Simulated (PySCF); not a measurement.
**Charges calculation of Mo**

- system: Mo (Im-3m, 1 atom in the cell)
- method: Kohn-Sham DFT of a periodic cell in Gaussian orbitals, PBE0(a), DZVP-MOLOPT-HYB/GTH-HYB (UZH), no spin polarisation (PySCF 2.14.0)

The structure derives from a Materials Project entry. It belongs to a series of runs on one base structure; here: exact exchange share = 1.

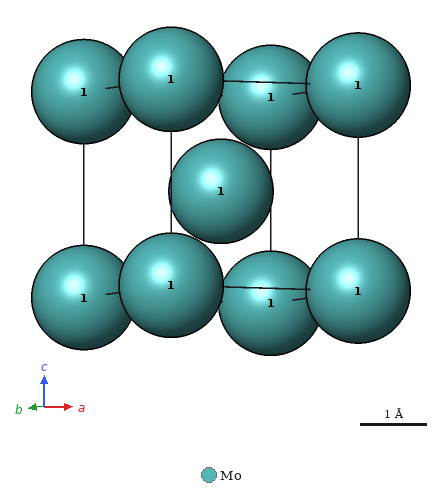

**Figure 1.** The input geometry (spheres-only view of the cell 2 times as large as that of the calculation, set on its symmetry axes, seen at an oblique angle; atoms are numbered from 1 in the order of the input).

### Input file
```python
import json
import numpy as np
from pyscf.pbc import gto, scf, dft, df
from pyscf.pbc.tools import pyscf_ase
import spglib
from ase import Atoms
from ase.io import read

conv = read('Mo.cif')
a, x, z = spglib.find_primitive((conv.cell[:], conv.get_scaled_positions(), conv.numbers), symprec=1e-4)
atoms = Atoms(z, cell=a, scaled_positions=x, pbc=True)
cell = pyscf_ase.cell_from_ase(atoms)
cell.basis = 'DZVP-MOLOPT-HYB-GTH-q14'
cell.pseudo = 'GTH-HYB-q14'
cell.ke_cutoff = 70  # hartree
cell.exp_to_discard = 0.02
cell.precision = 1e-08
cell.max_memory = 5040  # MB
cell.verbose = 4
cell.build()

res = {}
kpts = cell.make_kpts([2, 2, 2])
mf = dft.KRKS(cell, kpts, xc='1*HF + 0*GGA_X_PBE, GGA_C_PBE', exxdiv='ewald')
mf = mf.density_fit()
mf.with_df._cderi = 'cderi.h5'  # three-centre integrals saved by an earlier run on this cell, basis and mesh
mf.grids = dft.gen_grid.UniformGrids(cell)
mf = mf.smearing(sigma=0.00183747, method='fermi')  # hartree
mf.conv_tol = 1e-07
mf.max_cycle = 60

mf.kernel()
res.update(converged=bool(mf.converged), e_tot=mf.e_tot, nelec=cell.nelectron, nao=cell.nao, mesh=list(map(int, cell.mesh)), a=cell.lattice_vectors().tolist(), coords=cell.atom_coords().tolist(),
           mo_energy=[np.real(x).tolist() for x in mf.mo_energy], mo_occ=[np.real(x).tolist() for x in mf.mo_occ])
res.update(e_free=mf.e_free, e_zero=mf.e_zero)
res.update(kpts=cell.get_scaled_kpts(kpts).tolist())
res['parts'] = {k: float(np.real(v)) for k, v in mf.scf_summary.items() if np.isscalar(v)}
json.dump(res, open('results.json', 'w'))
if not mf.converged:
    raise SystemExit('SCF not converged')

print('levels (eV)')
for i, kp in enumerate(res['kpts'][:40]):
    print('k %7.4f %7.4f %7.4f  ' % tuple(kp), ' '.join('%.3f' % (x * 27.211386) for x in res['mo_energy'][i][:12]))

# Mulliken populations
dm, s = np.asarray(mf.make_rdm1()), np.asarray(mf.get_ovlp())
sites = cell.aoslice_by_atom()[:, 2:]
tot = np.einsum('kij,kji->i', dm, s).real / len(kpts)
res['mulliken'] = [cell.atom_charge(i) - tot[a0:a1].sum() for i, (a0, a1) in enumerate(sites)]
print('Mulliken charges', np.round(res['mulliken'], 5))
res['meta_lowdin'] = mf.mulliken_meta()[1].tolist()
res['done'] = True
json.dump(res, open('results.json', 'w'))
```

### File Mo.cif
```
data_Mo
_cell_length_a 3.16761794
_cell_length_b 3.16761794
_cell_length_c 3.16761794
_cell_angle_alpha 90.00000000
_cell_angle_beta 90.00000000
_cell_angle_gamma 90.00000000
_space_group_name_H-M_alt 'Im-3m'
_space_group_name_Hall '-I 4 2 3'
_space_group_IT_number 229
loop_
_space_group_symop_operation_xyz
'x,y,z'
'-x,-y,-z'
'-y,x,z'
'y,-x,-z'
'-x,-y,z'
'x,y,-z'
'y,-x,z'
'-y,x,-z'
'x,-y,-z'
'-x,y,z'
'-y,-x,-z'
'y,x,z'
'-x,y,-z'
'x,-y,z'
'y,x,-z'
'-y,-x,z'
'z,x,y'
'-z,-x,-y'
'z,-y,x'
'-z,y,-x'
'z,-x,-y'
'-z,x,y'
'z,y,-x'
'-z,-y,x'
'-z,x,-y'
'z,-x,y'
'-z,-y,-x'
'z,y,x'
'-z,-x,y'
'z,x,-y'
'-z,y,x'
'z,-y,-x'
'y,z,x'
'-y,-z,-x'
'x,z,-y'
'-x,-z,y'
'-y,z,-x'
'y,-z,x'
'-x,z,y'
'x,-z,-y'
'-y,-z,x'
'y,z,-x'
'-x,-z,-y'
'x,z,y'
'y,-z,-x'
'-y,z,x'
'x,-z,y'
'-x,z,-y'
'x+1/2,y+1/2,z+1/2'
'-x+1/2,-y+1/2,-z+1/2'
'-y+1/2,x+1/2,z+1/2'
'y+1/2,-x+1/2,-z+1/2'
'-x+1/2,-y+1/2,z+1/2'
'x+1/2,y+1/2,-z+1/2'
'y+1/2,-x+1/2,z+1/2'
'-y+1/2,x+1/2,-z+1/2'
'x+1/2,-y+1/2,-z+1/2'
'-x+1/2,y+1/2,z+1/2'
'-y+1/2,-x+1/2,-z+1/2'
'y+1/2,x+1/2,z+1/2'
'-x+1/2,y+1/2,-z+1/2'
'x+1/2,-y+1/2,z+1/2'
'y+1/2,x+1/2,-z+1/2'
'-y+1/2,-x+1/2,z+1/2'
'z+1/2,x+1/2,y+1/2'
'-z+1/2,-x+1/2,-y+1/2'
'z+1/2,-y+1/2,x+1/2'
'-z+1/2,y+1/2,-x+1/2'
'z+1/2,-x+1/2,-y+1/2'
'-z+1/2,x+1/2,y+1/2'
'z+1/2,y+1/2,-x+1/2'
'-z+1/2,-y+1/2,x+1/2'
'-z+1/2,x+1/2,-y+1/2'
'z+1/2,-x+1/2,y+1/2'
'-z+1/2,-y+1/2,-x+1/2'
'z+1/2,y+1/2,x+1/2'
'-z+1/2,-x+1/2,y+1/2'
'z+1/2,x+1/2,-y+1/2'
'-z+1/2,y+1/2,x+1/2'
'z+1/2,-y+1/2,-x+1/2'
'y+1/2,z+1/2,x+1/2'
'-y+1/2,-z+1/2,-x+1/2'
'x+1/2,z+1/2,-y+1/2'
'-x+1/2,-z+1/2,y+1/2'
'-y+1/2,z+1/2,-x+1/2'
'y+1/2,-z+1/2,x+1/2'
'-x+1/2,z+1/2,y+1/2'
'x+1/2,-z+1/2,-y+1/2'
'-y+1/2,-z+1/2,x+1/2'
'y+1/2,z+1/2,-x+1/2'
'-x+1/2,-z+1/2,-y+1/2'
'x+1/2,z+1/2,y+1/2'
'y+1/2,-z+1/2,-x+1/2'
'-y+1/2,z+1/2,x+1/2'
'x+1/2,-z+1/2,y+1/2'
'-x+1/2,z+1/2,-y+1/2'
loop_
_atom_site_label
_atom_site_type_symbol
_atom_site_symmetry_multiplicity
_atom_site_Wyckoff_symbol
_atom_site_fract_x
_atom_site_fract_y
_atom_site_fract_z
_atom_site_occupancy
Mo1 Mo 2 a 0.0000000000 0.0000000000 0.0000000000 1
```

Run on 4 threads of Intel Xeon @ 2.70GHz, 189 GiB of memory available, shared host.

Command:
```bash
OMP_NUM_THREADS=4 python -u run.py > log
```

### Log
```
Discarded 0 diffused primitive functions, 0 contracted functions

PySCF version 2.14.0

[INPUT] verbose = 4
[INPUT] num. atoms = 1
[INPUT] num. electrons = 14
[INPUT] charge = 0
[INPUT] spin (= nelec alpha-beta = 2S) = 0
[INPUT] symmetry False subgroup None
[INPUT] Mole.unit = angstrom
[INPUT] Symbol           X                Y                Z      unit          X                Y                Z       unit  Magmom
[INPUT]  1 Mo     0.000000000000   0.000000000000   0.000000000000 AA    0.000000000000   0.000000000000   0.000000000000 Bohr   0.0

nuclear repulsion = -59.5805256287884
number of shells = 4
number of NR pGTOs = 96
number of NR cGTOs = 26
basis = DZVP-MOLOPT-HYB-GTH-q14
ecp = {}
lattice vectors  a1 [-2.992965187, 2.992965187, 2.992965187]
                 a2 [2.992965187, -2.992965187, 2.992965187]
                 a3 [2.992965187, 2.992965187, -2.992965187]
dimension = 3
low_dim_ft_type = None
Cell volume = 107.242
exp_to_discard = 0.02
rcut = 30.24718388292916 (nimgs = [8 8 8])
precision = 1e-08
pseudo = GTH-HYB-q14
ke_cutoff = 70
    = [21 21 21] mesh (9261 PWs)

******** <class 'pyscf.pbc.scf.smearing.SmearingKRKS'> ********
method = SmearingKRKS
initial guess = minao
damping factor = 0
level_shift factor = 0
DIIS = <class 'pyscf.scf.diis.CDIIS'>
diis_start_cycle = 1
diis_space = 8
diis_damp = 0
SCF conv_tol = 1e-07
SCF conv_tol_grad = None
SCF max_cycles = 60
direct_scf = True
direct_scf_tol = 1e-13

******** PBC SCF flags ********
N kpts = 8
Exchange divergence treatment (exxdiv) = ewald
    madelung (= occupied orbital energy shift) = 0.3039822736162672
    Total energy shift due to Ewald probe charge = -1/2 * Nelec*madelung = -2.12787591531
Smearing method = fermi
DF object = <pyscf.pbc.df.df.GDF object>
XC functionals = 1*HF + 0*GGA_X_PBE, GGA_C_PBE
small_rho_cutoff = 0
Uniform grid, mesh = [21 21 21]
Set gradient conv threshold to 0.000316228

******** <class 'pyscf.pbc.df.rsdf_builder._RSNucBuilder'> ********
mesh = [9 9 9] (729 PWs)
ke_cutoff = 11.75236140713906
omega = 0.42311049144252366
exclude_d_aux = False
exclude_dd_block = True
j2c_eig_always = False
has_long_range = True
nelec by numeric integration = 13.999999999999968
init E= -65.8064566845294
    sigma = 0.00183747  Optimized mu = 0.913044283551  entropy = 0.966693672267
nelec by numeric integration = 13.99999999999994
    Total E(T) = -67.6359893633013  Free energy = -67.6377656339233  E0 = -67.6368774986123
cycle= 1 E= -67.6359893633013  delta_E= -1.83  |g|= 0.347  |ddm|= 6.88
    sigma = 0.00183747  Optimized mu = 0.852767733315  entropy = 0.954771252442
nelec by numeric integration = 13.99999999999995
    Total E(T) = -67.6427438685733  Free energy = -67.6444982321065  E0 = -67.6436210503399
cycle= 2 E= -67.6427438685733  delta_E= -0.00675  |g|= 0.0461  |ddm|= 0.987
    sigma = 0.00183747  Optimized mu = 0.851964891317  entropy = 0.954771252442
nelec by numeric integration = 13.999999999999947
    Total E(T) = -67.6432095358981  Free energy = -67.6449638994313  E0 = -67.6440867176647
cycle= 3 E= -67.6432095358981  delta_E= -0.000466  |g|= 0.00705  |ddm|= 0.351
    sigma = 0.00183747  Optimized mu = 0.851449319617  entropy = 0.954771252392
nelec by numeric integration = 13.99999999999994
    Total E(T) = -67.6432223994291  Free energy = -67.6449767629622  E0 = -67.6440995811957
cycle= 4 E= -67.6432223994291  delta_E= -1.29e-05  |g|= 0.000543  |ddm|= 0.0717
    sigma = 0.00183747  Optimized mu = 0.851503694953  entropy = 0.954771168382
nelec by numeric integration = 13.999999999999945
    Total E(T) = -67.6432224815955  Free energy = -67.6449768449743  E0 = -67.6440996632849
cycle= 5 E= -67.6432224815955  delta_E= -8.22e-08  |g|= 0.000101  |ddm|= 0.0058
    sigma = 0.00183747  Optimized mu = 0.851490503764  entropy = 0.954659206888
nelec by numeric integration = 13.999999999999956
    Total E(T) = -67.643229999547  Free energy = -67.6449841571999  E0 = -67.6441070783734
Extra cycle  E= -67.643229999547  delta_E= -7.52e-06  |g|= 0.00078  |ddm|= 0.0324
converged SCF energy = -67.643229999547
levels (eV)
k  0.0000  0.0000  0.0000   -55.365 -22.975 -22.975 -22.975 9.391 16.350 16.350 16.350 20.514 20.515 43.229 43.229
k  0.0000 -0.0000  0.5000   -54.874 -25.734 -23.853 -23.218 11.297 13.634 23.136 27.180 28.990 32.578 39.583 40.495
k  0.0000  0.5000 -0.0000   -54.874 -25.734 -23.853 -23.218 11.297 13.634 23.134 27.180 28.990 32.578 39.583 40.494
k  0.0000  0.5000  0.5000   -54.874 -25.734 -23.853 -23.218 11.297 13.634 23.136 27.180 28.990 32.578 39.583 40.495
k  0.5000  0.0000 -0.0000   -54.874 -25.734 -23.853 -23.218 11.297 13.634 23.138 27.180 28.990 32.578 39.583 40.495
k  0.5000 -0.0000  0.5000   -54.874 -25.734 -23.853 -23.218 11.297 13.634 23.134 27.180 28.990 32.578 39.583 40.494
k  0.5000  0.5000 -0.0000   -54.874 -25.734 -23.853 -23.218 11.297 13.634 23.135 27.180 28.990 32.578 39.583 40.495
k  0.5000  0.5000  0.5000   -54.593 -24.861 -24.861 -24.861 11.340 11.340 31.635 31.635 31.635 36.048 36.048 36.048
Mulliken charges [-0.]
 ** Mulliken pop on meta-lowdin orthogonal AOs **
 ** Mulliken pop  **
pop of  0 Mo 4s           1.97887
pop of  0 Mo 5s           1.09907
pop of  0 Mo 6s           0.03505
pop of  0 Mo 4px          1.51058
pop of  0 Mo 4py          1.65036
pop of  0 Mo 4pz          1.65036
pop of  0 Mo 5px          0.12767
pop of  0 Mo 5py          0.30814
pop of  0 Mo 5pz          0.30814
pop of  0 Mo 4dxy         0.10152
pop of  0 Mo 4dyz         0.09421
pop of  0 Mo 4dz^2        0.10169
pop of  0 Mo 4dxz         0.09521
pop of  0 Mo 4dx2-y2      1.28641
pop of  0 Mo 5dxy         0.73634
pop of  0 Mo 5dyz         0.85937
pop of  0 Mo 5dz^2        0.73775
pop of  0 Mo 5dxz         0.86434
pop of  0 Mo 5dx2-y2      0.01018
pop of  0 Mo 4f-3         0.05880
pop of  0 Mo 4f-2         0.04099
pop of  0 Mo 4f-1         0.06810
pop of  0 Mo 4f+0         0.04477
pop of  0 Mo 4f+1         0.06810
pop of  0 Mo 4f+2         0.10517
pop of  0 Mo 4f+3         0.05880
 ** Mulliken atomic charges  **
charge of    0Mo =     -0.00000
```

### Results in brief

- outcome: converged
- space group (tolerance 0.01 Å): Im-3m (229)
- electrons treated: 14
- free energy: −1840.7138 eV
- total energy: −1840.6661 eV
- Fermi energy of the self-consistent step: 23.170 eV
- gap on the k-point mesh: none (metallic)
- wall time: 23 s (CPU time 79 s)
- peak memory: 0.27 GiB

Points of doubt noted for this run: coarse mesh; mesh coarse for exact exchange. The k-point mesh may be coarse for a cell of this size, so the results may not be converged.
